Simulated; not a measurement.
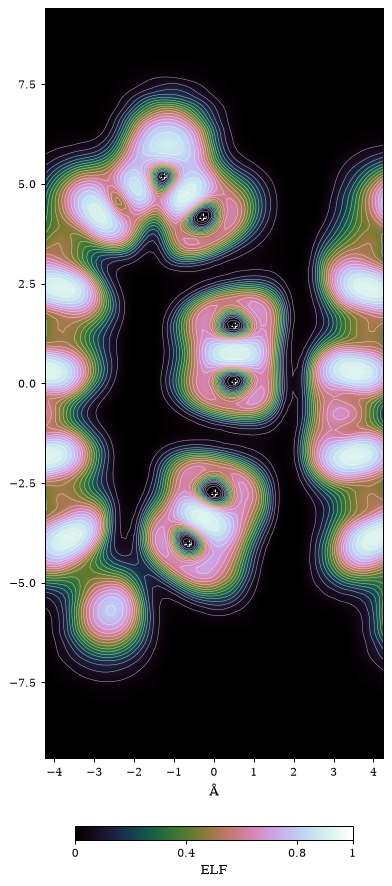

The ELF on a plane through atoms (crosses mark nuclei in the plane).

All numbers below come from DFT PBEsol, scalar-relativistic, plane waves, PAW.

Candidates:
A. Ti3Al, a = 2.90 Å, b = 2.90 Å, c = 9.14 Å, α = 90.00°, β = 90.00°, γ = 120.00°. Space group P1; a structure from a database of computed crystals, not necessarily the ambient phase; changed on purpose from its base cell (atom 1 moved 0.30 A); not relaxed (largest force 1.7 eV/Å); computed without spin polarisation.
B. C (slab), a = 2.46 Å, b = 7.78 Å, c = 25.57 Å, α = 90.00°, β = 90.00°, γ = 99.09°. 
C. W (slab), a = 3.15 Å, b = 3.15 Å, c = 23.31 Å, α = 90.00°, β = 90.00°, γ = 90.00°. Relaxed with some atoms or directions held in place (force components of up to 1.4 eV/Å remain).

Which candidate gave the map?

Answer. Candidate B: C on the (11̄0) plane of the calculation cell, a cut from vacuum to vacuum, which holds C. C–C (1.42 Å): the ELF peaks at about 0.95 between the atoms (localised, covalent bonding).

Wall-clock times: PBEsol single point (4 atoms), 45 s on 2 threads; PBEsol relaxation (2 runs, 5 to 22 atoms), 73 s to 14 min each on 1 to 2 threads. They ran on various Intel Xeon processors. The times give a sense of scale, and aren't a controlled comparison. The hosts were shared with other jobs. The program was a development build.
